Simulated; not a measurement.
Ge: several calculations on one system

### Relaxation

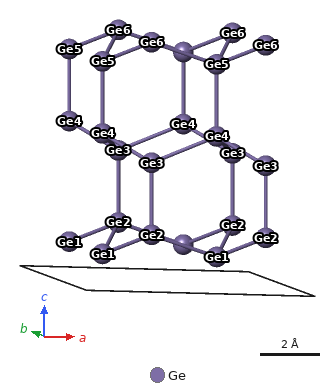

This is the input geometry for a relaxation of a slab of composition Ge (cut from the P6_3/mmc phase). The picture is a ball-and-stick view of the 2 × 2 repeat of the cell, outlined in the plane, without the vacuum, seen slightly off an axis.

Case: (0 0 1) slab, atoms relaxed. The slab is the (0 0 1) face of Ge.

All numbers below come from DFT PBEsol, scalar-relativistic, plane waves, PAW.

The input:
```yaml
crystal:
  lattice:
    - [3.9969678637, 0.0, 0.0]
    - [-1.9984839318, 3.461475708, 0.0]
    - [0.0, 0.0, 22.4263442933]
  atoms:
    - { symbol: Ge, position: [0.3333333333, 0.6666666667, 0.3344281128] }
    - { symbol: Ge, position: [0.6666666667, 0.3333333333, 0.3714372279] }
    - { symbol: Ge, position: [0.6666666667, 0.3333333333, 0.4814954425] }
    - { symbol: Ge, position: [0.3333333333, 0.6666666667, 0.5185045575] }
    - { symbol: Ge, position: [0.3333333333, 0.6666666667, 0.6285627721] }
    - { symbol: Ge, position: [0.6666666667, 0.3333333333, 0.6655718872] }
basis:
  ecutwfc: 420
kpoints:
  mp_grid: { grid: [9, 9, 1] }
hamiltonian:
  xc: pbesol
scf:
  occupations: { method: gaussian, width: 0.1 }
output:
  forces: true
  eigenvalues: true
  write_density: true
  write_potential: true
  elf: true
  volumetric_format: npy
relax:
  adjacent_minimum: "off"
  f_tol: 0.02
  max_steps: 60
efield:
  axis: 3
  dipole_correction: true
  ramp_width: 0.04
```

Command:
```bash
dft run input.yaml --threads 1 --pin off --max-ram 2560MiB --backend cpu --events-out ev --progress --plain --runs-dir out
```

### What does the optimiser find from here?

The largest moves relative to the layer's centre, 0.053 Å, are those of Ge2 and Ge5. Ge2 goes along the normal (−c). The lattice vectors keep their values. Near-neighbour distances that change, for instance: Ge2–Ge3 2.468 → 2.527 Å, Ge1–Ge2 2.452 → 2.436 Å. The energy falls by 16.5 meV per cell of the calculation in 3 accepted moves (4 points after the start). Largest force component: 0.3 eV/Å at the start, 0.017 eV/Å at the end. 1 step only repeated the SCF at the same geometry. The run took 110 s on 1 thread of AMD EPYC 7R43 64-Core Processor (Zen 3) (shared host), peak memory 0.55 GiB.

The end point in the same view:

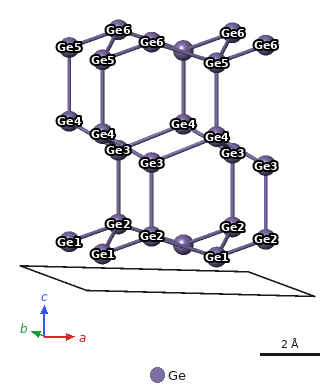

### Relaxation

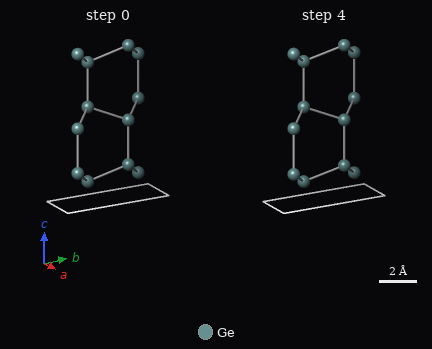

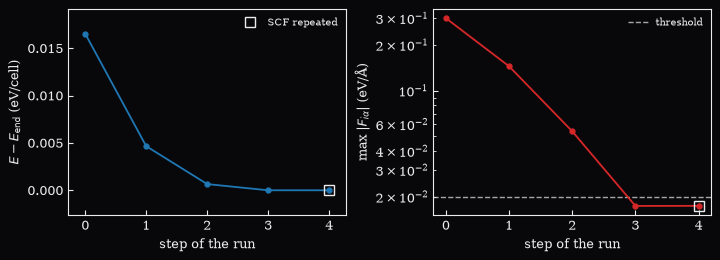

First and last geometry of a relaxation of a slab of composition Ge, with the history of the run. Style: ball-and-stick. Shown: the 1 × 2 repeat of the cell, outlined in the plane, without the vacuum, slightly off an axis.

Method: DFT PBEsol, scalar-relativistic, plane waves, PAW; settings changed.

Input
```yaml
crystal:
  lattice:
    - [3.9969678637, 0.0, 0.0]
    - [-1.9984839318, 3.461475708, 0.0]
    - [0.0, 0.0, 22.4263442933]
  atoms:
    - { symbol: Ge, position: [0.3333333333, 0.6666666667, 0.3344281128] }
    - { symbol: Ge, position: [0.6666666667, 0.3333333333, 0.3714372279] }
    - { symbol: Ge, position: [0.6666666667, 0.3333333333, 0.4814954425] }
    - { symbol: Ge, position: [0.3333333333, 0.6666666667, 0.5185045575] }
    - { symbol: Ge, position: [0.3333333333, 0.6666666667, 0.6285627721] }
    - { symbol: Ge, position: [0.6666666667, 0.3333333333, 0.6655718872] }
basis:
  ecutwfc: 420
kpoints:
  mp_grid: { grid: [9, 9, 1] }
hamiltonian:
  xc: pbesol
scf:
  occupations: { method: gaussian, width: 0.1 }
output:
  forces: true
  eigenvalues: true
relax:
  adjacent_minimum: "off"
  f_tol: 0.02
  max_steps: 60
efield:
  axis: 3
  dipole_correction: true
  ramp_width: 0.04
accuracy: medium
```

Command:
```bash
dft run input.yaml --threads 1 --pin off --max-ram 2560MiB --backend cpu --events-out ev --progress --plain --runs-dir out
```

Question: What do the curves and the structures tell?

Answer: It converged. After 3 accepted moves (4 points after the start) the energy has fallen by 16.5 meV per cell of the calculation. Largest force component: 0.3 eV/Å at the start, 0.017 eV/Å at the end. 1 step only repeated the SCF at the same geometry. The largest moves relative to the layer's centre, 0.053 Å, are those of Ge2 and Ge5. Ge5 goes along the normal (+c). The cell doesn't change. Some distances before and after: Ge2–Ge3 2.468 → 2.527 Å, Ge1–Ge2 2.452 → 2.436 Å.

### A change

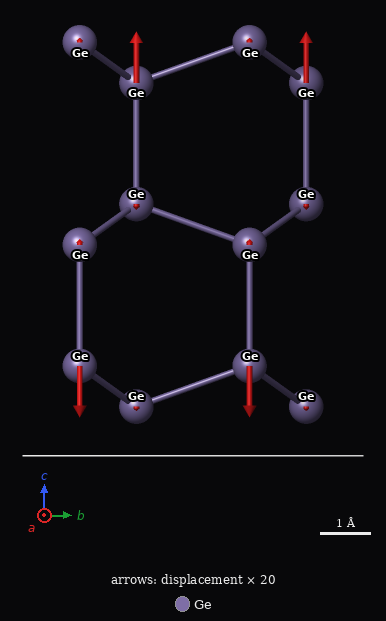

A (0 0 1) slab of Ge as cut from the relaxed bulk. The red arrows show how the atoms are displaced, magnified 20 times. A ball-and-stick model of the 2 × 2 repeat of the cell, outlined in the plane, without the vacuum, seen along the a axis.

Level of theory: DFT PBEsol, scalar-relativistic, plane waves, PAW. (plane-wave cutoff 420 eV; occupations gaussian; smearing width 0.1 eV; no spin polarisation) The k-mesh is chosen for each cell (9×9×6, 9×9×1).

What was done to the structure, and with what result?

Answer. The atoms of the slab are relaxed at the bulk's in-plane cell. The surface energy (mean of the two faces) falls from 1.18 to 1.16 J/m². The top spacing, between the Ge and Ge planes, goes from 0.83 to 0.78 Å (−5.8 %), the bottom one (Ge to Ge) from 0.83 to 0.78 Å (−5.8 %). The cell doesn't change. The largest moves relative to the layer's centre, 0.053 Å, are those of Ge atoms. Near-neighbour distances before and after: Ge–Ge 2.468 → 2.527 Å, Ge–Ge 2.452 → 2.436 to 2.448 Å.
